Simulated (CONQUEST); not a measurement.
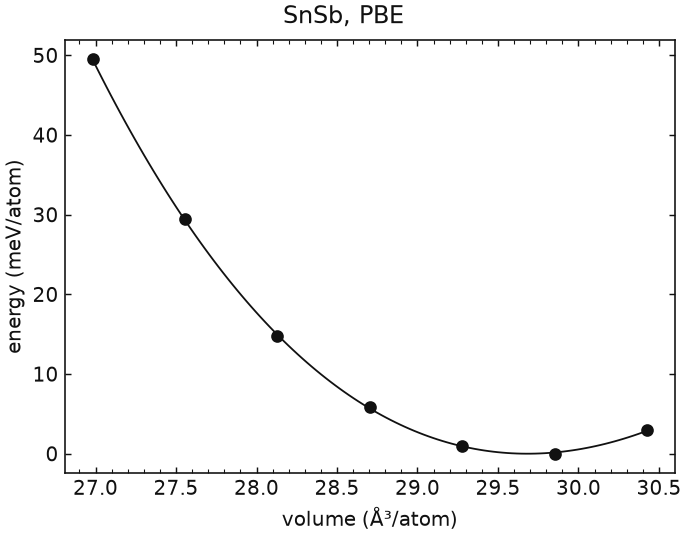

The figure shows the energy against volume for SnSb, space group R-3m (No. 166).

Cell as given: a = 4.307 Å, b = 7.460 Å, c = 10.721 Å, α = 90.00°, β = 90.00°, γ = 90.00°; 12 atoms.

Calculation (CONQUEST 1.3): DFT in numerical atomic orbitals with pseudopotentials, no spin polarisation; energies at scaled volumes of the given cell, shape and fractions fixed, counted from the fit's minimum, third-order Birch-Murnaghan fit. Level: PBE.

k mesh 6×4×3; occupations Fermi–Dirac; smearing width 0.05 eV; potentials PseudoDojo NC PBE; program settings basis DZP, grid points 48,72,100.

Tabulate the plotted points.

| volume (Å³/atom) | energy (meV/atom) |
| --- | --- |
| 26.98 | 49.48 |
| 27.56 | 29.40 |
| 28.13 | 14.72 |
| 28.70 | 5.82 |
| 29.28 | 1.00 |
| 29.85 | 0.02 |
| 30.43 | 2.93 |

Limits of the calculation: the atomic fractions, and in a volume scan the shape, are frozen while scaling, which makes layered, chain and framework solids too stiff.

Cost: the PBE equation of state behind this took 22 min on one thread of Intel Xeon Platinum 8259CL (Skylake/Cascade Lake). The host was shared, so the time is rough.
